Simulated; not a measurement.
Run report: KBr, band-structure calculation

KBr (I4/mmm, 2 atoms in the cell), computed with DFT, r2SCAN, plane waves, PAW, no spin polarisation.

The structure derives from an entry of the Crystallography Open Database. The geometry comes from this level: r2SCAN (a point of a series of strains). It belongs to a series of runs on one base structure; here: epitaxial_xy strain -4.3%.

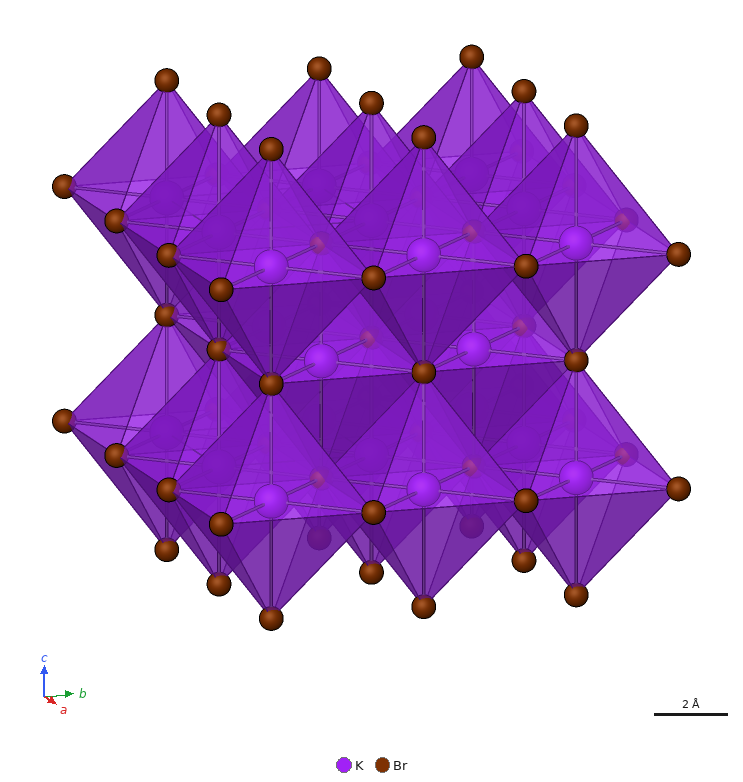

**Figure 1.** The structure (polyhedral view of the cell 2 times as large as that of the calculation, set on its symmetry axes, repeated 2 × 2 × 1, seen slightly off an axis; polyhedra are completed across the faces of the cell).

Results in brief:

| quantity | value |
| --- | --- |
| outcome | converged |
| space group (tolerance 0.01 Å) | I4/mmm (139) |
| electrons treated | 16 |
| free energy | −4339.2691 eV |
| Fermi energy | 1.219 eV |
| gap on the k-point mesh | 5.27 eV |
| pressure | 1.72 GPa |
| largest force (length of the vector) | under 0.001 eV/Å |
| hardware | 4 threads of Arm Neoverse N1, 16 GiB of memory available, shared host |
| wall time | 3 s (CPU time 11 s) |
| peak memory | 0.52 GiB |

Input file:
```yaml
crystal:
  lattice:
    - [0.0, 3.1601035756, 3.3377858742]
    - [3.1601035756, 0.0, 3.3377858742]
    - [3.1601035756, 3.1601035756, 0.0]
  atoms:
    - { symbol: K, position: [0.0, 0.0, 0.0] }
    - { symbol: Br, position: [0.5, 0.5, 0.5] }
kpoints:
  mp_grid: { grid: [6, 6, 6] }
  band_path:
    path:
      - [0.0, 0.0, 0.0]
      - [0.5, 0.0, 0.5]
      - [0.625, 0.25, 0.625]
      - [0.375, 0.375, 0.75]
      - [0.5, 0.5, 0.5]
      - [0.5, 0.25, 0.75]
    npoints: 1
hamiltonian:
  xc: r2scan
scf:
  occupations: { method: fixed }
  n_extra_bands: 4
output:
  forces: true
  stress: true
  eigenvalues: true
  write_density: true
  write_potential: true
  elf: true
  volumetric_format: npy
```

Run as:
```bash
dft run input.yaml --threads 4 --pin off --max-ram 3686MiB --backend cpu --events-out ev --progress --plain --runs-dir out
```

Output:
```
scf.n_extra_bands = 4 over 8 filled bands (N_el = 16.0): the run solves 12 bands
Engine: dft, aarch64-unknown-linux-gnu
Pseudopotentials: kind: paw
Pseudopotential: K, paw, valence charge 9, recommended cutoff 500 eV (meta_gga), K.paw
Pseudopotential: Br, paw, valence charge 7, recommended cutoff 500 eV (meta_gga), Br.paw
Functional definition: r2SCAN
  parameter k0 = 0.174
  parameter k1 = 0.065
  parameter a1 = 4.9479
  exchange = r2scan_x(k0 = k0, k1 = k1, a1 = a1)
  correlation = r2scan_c
Crystal: 2 atoms, lattice volume = 66.664 Å³
Basis set: ecut = 500 eV, 1721 PW (Γ), exchange–correlation on 144×144×144 points (64 copies of the dense FFT grid, shifted against one another)
Bands: 12, of which v1, the nominal top of the filled ones, is band 8 counted from 1 (7 counted from 0)
Symmetry: 16 space group operations
Space group: I4/mmm (ITA 139), of the structure as read, at distance tolerance 4.1e-5 Å
k-points: 30 of 216
Non-local potential: K, projectors of the file, l = 0: 3, l = 1: 2, l = 2: 2
Non-local potential: Br, projectors of the file, l = 0: 2, l = 1: 2, l = 2: 2
PAW form: soft (Blöchl's): semilocal exchange-correlation on the pseudo side does not see the compensation charge
PAW frozen core: K, regenerated for the run's functional (the file was generated under x = pbe(κ = 0.804, μ = 0.2195149727645171), c = pbe(β = 0.06672455060314922))
PAW frozen core: Br, regenerated for the run's functional (the file was generated under x = pbe(κ = 0.804, μ = 0.2195149727645171), c = pbe(β = 0.06672455060314922))
PAW one-centre angular grid: K, 302 points (default); XC on 160 Gauss nodes
PAW one-centre angular grid: Br, 302 points (default); XC on 160 Gauss nodes
Initial density: superposition of atomic densities (neutral atoms: chi_scale 0, normalization atom), corrected by the library's trained network
Initial wavefunctions: pseudopotential atomic-orbital guess
Functional: x = r2scan, c = r2scan; τ floored in thin density (d = 2e-4 eV/Å³)
SCF iter   1: F=—  HF=-4339.253989 eV  |F-HF|=—  |Δ(HF+E_count)|=         —  Δρ=2.56e-3  dr2=3.32e-3  dr2_τ=2.88e-3  ethr=1.77e-3  ⟨swp⟩=5.4  Hψ=1997  notcnv=0  defer=56
preconditioner: auto → none  [insulator: Δε(μ)=5.350 eV  Ē_g=15.827 eV  n_scr=14 (ndim 8)  ℏωp=17.0 eV  f_vac=0.049  ε∞_Penn≈2.2]
SCF iter   2: F=—  HF=-4339.268926 eV  |F-HF|=—  |Δ(HF+E_count)|=   1.49e-2  Δρ=1.09e-3  dr2=2.69e-4  dr2_τ=6.45e-5  ethr=2.08e-5  ⟨swp⟩=3.0  Hψ=946  notcnv=0  defer=60
SCF iter   3: F=—  HF=-4339.269030 eV  |F-HF|=—  |Δ(HF+E_count)|=   1.04e-4  Δρ=4.13e-4  dr2=3.82e-5  dr2_τ=5.12e-6  ethr=1.68e-6  ⟨swp⟩=2.5  Hψ=644  notcnv=0  defer=60
SCF iter   4: F=—  HF=-4339.269052 eV  |F-HF|=—  |Δ(HF+E_count)|=   2.17e-5  Δρ=5.86e-5  dr2=6.97e-7  dr2_τ=4.80e-7  ethr=2.39e-7  ⟨swp⟩=2.0  Hψ=552  notcnv=0  defer=55
iter 5 did not close the SCF: its close was put off for the readings that it lacked (scf_convergence_deferred on its scf_iter line)
SCF iter   5: F=-4339.269053 eV  HF=-4339.269053 eV  |F-HF|=2.07e-8  |Δ(HF+E_count)|=   1.19e-6  Δρ=5.96e-6  dr2=1.00e-8  dr2_τ=3.09e-9  ethr=4.36e-9  ⟨swp⟩=2.0  Hψ=584  notcnv=0  defer=57
SCF iter   6: F=-4339.269053 eV  HF=-4339.269053 eV  |F-HF|=2.27e-11  |Δ(HF+E_count)|=   2.35e-8  Δρ=4.42e-7  dr2=1.09e-10  dr2_τ=1.21e-11  ethr=6.27e-11  ⟨swp⟩=9.6  Hψ=3124  notcnv=0
SCF 1 converged in 6 iterations: F = -4339.269053 eV  dr2 = 1.09e-10
  greatest PAW one-centre occupation: 0.989 electrons in one spin orbital (limit 2), on the K atom at site 0 (counted from 0), in its partial waves of l = 0
```

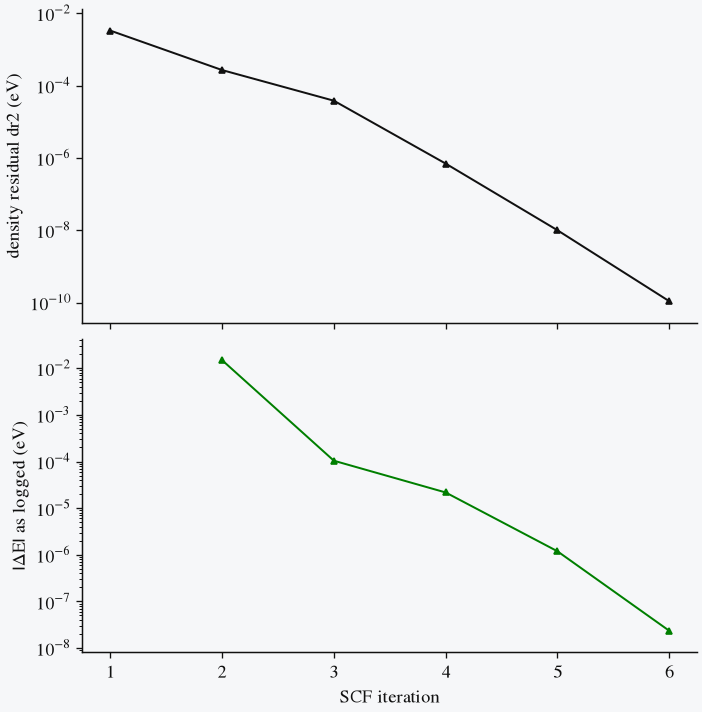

**Figure 2.** Convergence of the self-consistent field: density residual dr2 and size of the energy change against the SCF iteration. The residual falls at every step.

```
NSCF: frozen V_eff on 6 k-points
SCF converged after 6 iterations
Free energy (F): -4339.269053 eV
Harris-Foulkes:  -4339.269053 eV  (|F-HF|=2.27e-11)
Internal energy: -4339.269053 eV  (E = F + TS)
E sigma→0 (E₀):  -4339.269053 eV
Fermi energy:    1.218534 eV
--- Per-component energies (eV) ---
  E_band       = -135.303812
  E_kinetic    = 390.019060
  E_local      = -809.296296  (includes V_loc(G=0)·N_el)
  E_nonlocal   = 82.601671
  E_hartree    = 261.476428
  E_xc         = -386.192730
  E_vxc        = -302.820798  (∫ρ·V_xc dr)
  E_paw        = -3058.031875  (= ΣΔE_a)
  E_vpaw       = -35.755927  (= ΣTr[D̂ρ^β])
  E_aug_tail   = -0.000002  (compensation charges beyond the density's cutoff)
  E_vtau       = 16.995647  (kinetic-family band-sum trace: ∫τ·v_τ [+ j·A + Jᵃ·Aᵃ] dr)
  E_ewald      = -819.490930
  E_core_change = -0.354379  (= ΣΔE_core)
  E_smearing   = -0.000000  (= −TS)
  E_closure    = -0.000000  (closes the sum)
  Σ components = -4339.269053   (vs F -4339.269053, Δ=0.00e0)
--- Forces (eV/Å), atoms counted from 1 ---
  atom   1  K      0.00000000     0.00000000    -0.00000000
  atom   2  Br     0.00000000     0.00000000     0.00000000
  max |Σ_I F_I| component: 9.47e-30 eV/Å
--- Stress (GPa, compression-positive) ---
        2.564942       0.000000       0.000000
        0.000000       2.564942      -0.000000
        0.000000       0.000000       0.024124
  P = ⅓ Tr σ = 1.7180 GPa (17.180 kbar)
--- Band table (eV; the first three rows and the last of 30) ---
  k-point 0: bands = ["-27.4527", "-11.6204", "-10.1683", "-10.1678", "-10.1678", "1.1672", "1.2185", "1.2185", "6.4887", "9.2003", "9.5603", "9.5603"]
  k-point 1: bands = ["-27.4505", "-11.6776", "-10.1718", "-10.1670", "-10.0847", "0.7960", "1.0775", "1.1088", "7.1800", "9.2568", "9.7170", "9.9110"]
  k-point 2: bands = ["-27.4463", "-11.7776", "-10.1791", "-10.1654", "-9.9311", "0.1455", "0.8801", "0.9033", "8.1987", "9.7082", "10.6899", "10.8637"]
  k-point 29: bands = ["-27.4434", "-11.5057", "-10.2856", "-10.2083", "-10.2083", "0.2359", "0.9488", "0.9488", "7.5137", "9.5157", "11.4261", "11.5898"]
```

File bands.tsv:
```
# k_distance	band_0	band_1	band_2	band_3	band_4	band_5	band_6	band_7	band_8	band_9	band_10	band_11
# fermi_ev = 1.218534
# lock_threshold_ev = 1e-6
# [0, 0, 0] at k_distance = 0.000000
# [0.5, 0, 0.5] at k_distance = 0.994142
# [0.625, 0.25, 0.625] at k_distance = 1.336397
# [0.375, 0.375, 0.75] at k_distance = 1.939902
# [0.5, 0.5, 0.5] at k_distance = 2.527281
# [0.5, 0.25, 0.75] at k_distance = 3.211791
# levels_relative_to = fermi_ev
# free_energy_ev = -4339.269053
# largest_residual_norms_ev = 4.558e-4 1.326e-3 7.887e-4 7.867e-4 9.350e-4 2.679e-3 1.623e-3 1.743e-3 1.147e-3 1.173e-3 2.066e-3 2.088e-3
0.000000	-28.671205	-12.838936	-11.386810	-11.386307	-11.386307	-0.051332	0.000000	0.000000	5.270146	7.981813	8.341760	8.341760
0.994142	-28.659421	-12.708958	-11.514315	-11.450472	-11.429458	-0.881888	-0.364772	-0.354400	6.217376	8.297623	10.348068	10.627054
1.336397	-28.659893	-12.817080	-11.492477	-11.422526	-11.316715	-0.758168	-0.739579	-0.414515	7.052123	9.247027	9.295004	10.341449
1.939902	-28.661349	-12.859465	-11.482553	-11.409336	-11.267571	-0.849777	-0.738675	-0.362103	7.181338	9.247740	9.398668	10.190701
2.527281	-28.662649	-13.040807	-11.401245	-11.383084	-11.077331	-1.349774	-0.430587	-0.411890	7.264314	9.115606	10.695645	10.702020
3.211791	-28.660518	-12.851159	-11.470304	-11.466407	-11.238022	-0.721823	-0.668585	-0.628024	8.014913	8.124491	9.341599	10.098294
```

File rho_z.tsv:
```
# z_ang	rho[e/angstrom^3]
# format = dft-planar-average/11
# lattice	0.000000000	3.160103576	3.337785874
# lattice	3.160103576	0.000000000	3.337785874
# lattice	3.160103576	3.160103576	0.000000000
# sites	2
# site	19	0.000000000	0.000000000	0.000000000
# site	35	3.160103576	3.160103576	3.337785874
0.000000	4.021120e-1
0.124141	3.952781e-1
0.248281	3.743621e-1
0.372422	3.395087e-1
0.496562	2.939262e-1
0.620703	2.445373e-1
0.744844	1.998370e-1
0.868984	1.667561e-1
0.993125	1.488173e-1
1.117265	1.461338e-1
1.241406	1.562228e-1
1.365547	1.747546e-1
1.489687	1.963323e-1
1.613828	2.157369e-1
1.737968	2.295190e-1
1.862109	2.370062e-1
1.986249	2.398354e-1
2.110390	2.403760e-1
2.234531	2.403592e-1
2.358671	2.403760e-1
2.482812	2.398354e-1
2.606952	2.370062e-1
2.731093	2.295190e-1
2.855234	2.157369e-1
2.979374	1.963323e-1
3.103515	1.747546e-1
3.227655	1.562228e-1
3.351796	1.461338e-1
3.475937	1.488173e-1
3.600077	1.667561e-1
3.724218	1.998370e-1
3.848358	2.445373e-1
3.972499	2.939262e-1
4.096640	3.395087e-1
4.220780	3.743621e-1
4.344921	3.952781e-1
```

File v_z.tsv:
```
# z_ang	v_es[eV]	v_tot[eV]
# format = dft-planar-average/11
# xc	r2scan
# density_cutoff_ev	2000
# datasets	K=:simpson_from_first_knot:soft:shift=0	Br=:simpson_from_first_knot:soft:shift=0
# lattice	0.000000000	3.160103576	3.337785874
# lattice	3.160103576	0.000000000	3.337785874
# lattice	3.160103576	3.160103576	0.000000000
# sites	2
# site	19	0.000000000	0.000000000	0.000000000
# site	35	3.160103576	3.160103576	3.337785874
0.000000	4.520777e-1	-7.711687e0
0.124141	5.537190e-1	-7.632312e0
0.248281	8.547362e-1	-7.333957e0
0.372422	1.340217e0	-6.778435e0
0.496562	1.980386e0	-6.014931e0
0.620703	2.720673e0	-5.123610e0
0.744844	3.477822e0	-4.237188e0
0.868984	4.147137e0	-3.463961e0
0.993125	4.639825e0	-2.888412e0
1.117265	4.845195e0	-2.680138e0
1.241406	4.631410e0	-2.966922e0
1.365547	3.971437e0	-3.776146e0
1.489687	2.977356e0	-5.063566e0
1.613828	1.840247e0	-6.591050e0
1.737968	7.489060e-1	-8.081856e0
1.862109	-1.678151e-1	-9.406000e0
1.986249	-8.454267e-1	-1.045938e1
2.110390	-1.258213e0	-1.113100e1
2.234531	-1.396733e0	-1.136101e1
2.358671	-1.258213e0	-1.113100e1
2.482812	-8.454267e-1	-1.045938e1
2.606952	-1.678151e-1	-9.406000e0
2.731093	7.489060e-1	-8.081856e0
2.855234	1.840247e0	-6.591050e0
2.979374	2.977356e0	-5.063566e0
3.103515	3.971437e0	-3.776146e0
3.227655	4.631410e0	-2.966922e0
3.351796	4.845195e0	-2.680138e0
3.475937	4.639825e0	-2.888412e0
3.600077	4.147137e0	-3.463961e0
3.724218	3.477822e0	-4.237188e0
3.848358	2.720673e0	-5.123610e0
3.972499	1.980386e0	-6.014931e0
4.096640	1.340217e0	-6.778435e0
4.220780	8.547362e-1	-7.333957e0
4.344921	5.537190e-1	-7.632312e0
```

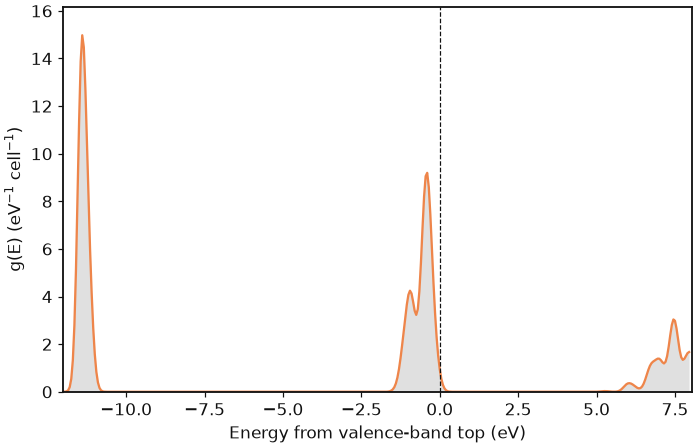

**Figure 3.** Density of states (the curve is built from the levels of the k mesh with Gaussians 0.3 eV wide, which also blur the band edges), with energies from the valence-band top. There is a gap of 5.27 eV on the k-point mesh. Small ripples come from the finite k-point mesh.

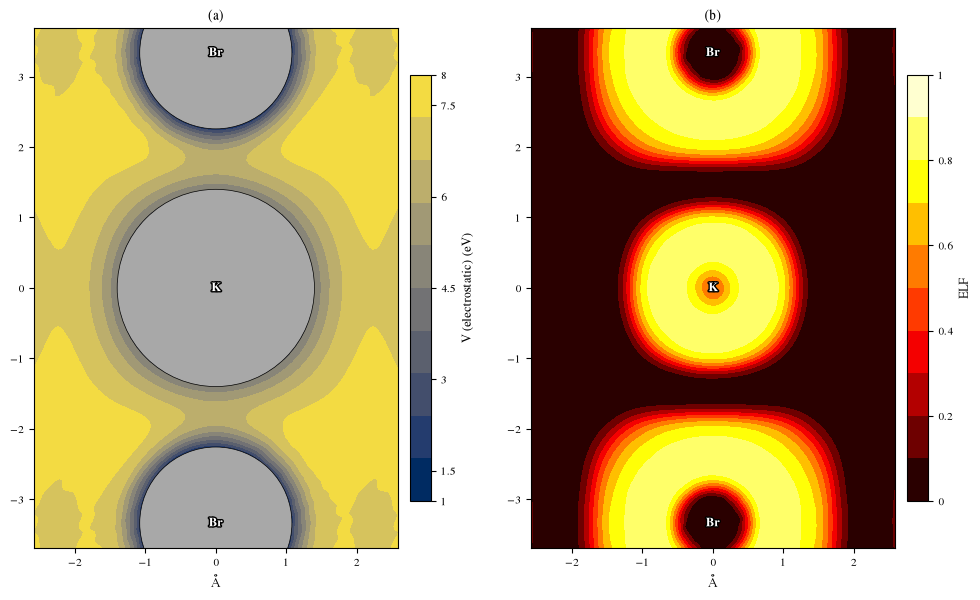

**Figure 4.** (a) electrostatic potential energy of an electron; (b) ELF on the (100) plane of the conventional cell. Grey discs, where drawn, cover atomic cores. The plane passes through K and Br nuclei. The strong features right at K lie inside the PAW spheres (semicore, d or f shells) and say nothing about bonding. Outside the cores the potential energy rises away from the atoms and is highest about 1.9 Å from the nearest atoms; outside the discs it spans about 6 eV, and its zero is arbitrary. The plotted fields are those of the smooth pseudo-waves, so they aren't physical inside the PAW spheres.

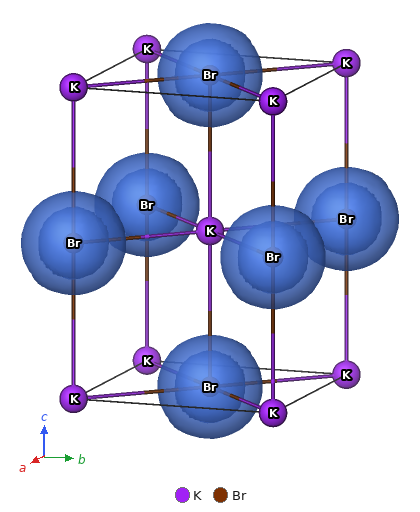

**Figure 5.** Isosurface of the ELF at 0.85 (blue), seen slightly off an axis. Only the valence region is drawn (cores and ρ < 0.01 e/Å³ removed). Sticks mark near contacts. The outline is the cell set on symmetry axes. Along the contacts the grid gives the following. K–Br (3.16 Å): the ELF peaks at about 0.90 in the valence shell of Br, 0.9 Å from its nucleus, and drops to about 0.05 between the two atoms, which marks ionic bonding with no shared pair.
